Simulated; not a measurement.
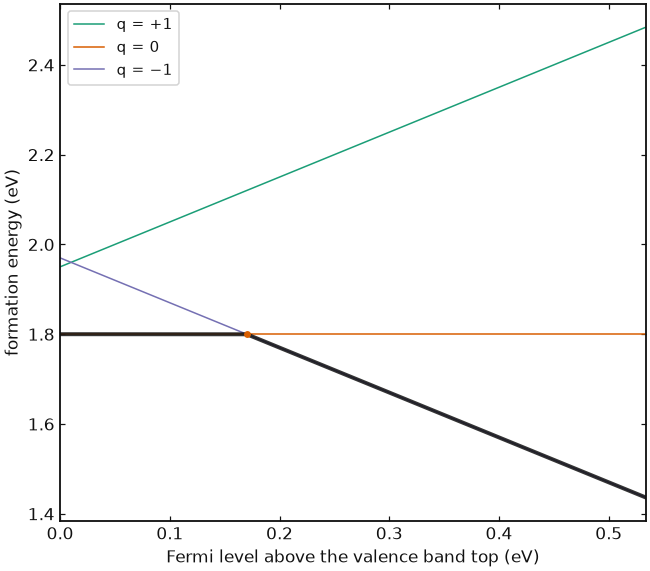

**Figure.** Formation energy of each charge state against the Fermi level for substitution (removed Ga, added Cu) in InGaP₂. The thick line follows the lowest charge state; the axis spans the host's computed gap.

The stable charge changes at 0.17 eV (0/−1) above the valence band top. Of the charges run, the lowest is 0 at the valence band top, −1 at mid-gap and −1 at the conduction band bottom, 0.53 eV higher. With the Fermi level at mid-gap the formation energy is 1.7 eV against the elements' standard states.

Method: charge states of a point defect in a periodic supercell, each relaxed, energies over the elements' standard states with the Fermi level at the host's valence band top, point-charge and potential alignment terms added, no band filling term, levels over that top; plane waves with PAW datasets; energies extrapolated to zero smearing. Level: PBE, allowed.

host atoms in supercell 28; wave cutoff 420 eV; k mesh 2×2×2; occupations Gaussian; smearing width 0.01 eV; k shift (0.5, 0.5, 0.5) (mesh steps); start displacement 0.05 Å; defect kind substitution; removed element Ga; added element Cu; defect place (0.0002, 0.0002, 0.0002) (fraction of the host cell vector); host gap 0.534 eV; static dielectric xx yy zz (14.53, 14.53, 14.09).

Cell as given: a = 7.045 Å, b = 7.045 Å, c = 7.045 Å, α = 33.44°, β = 33.44°, γ = 33.44°; 4 atoms.

Caveats: a crossing between the sampled k points may be missed; the gap is small or closes, and spin-orbit coupling could change it; charged cell in a neutralising background; coarse k mesh; fractional moment from partly filled bands; narrow smearing for a metal; potential alignment in doubt; random start near the defect, other minima possible; small supercell.

Wall-clock times with 28 atoms in the input: PBE single point, 4.3 s; PBE relaxation (3 runs), 75 to 85 s each. They ran on 4 threads of AMD EPYC 9R45 (Zen 5). Launch command: `dft run input.yaml --threads 4 --pin off --max-ram 10240MiB --backend cpu --events-out ev --progress --plain --runs-dir out`. The times give a sense of scale, and aren't a controlled comparison. The machines were shared with other jobs. The program was a development build.
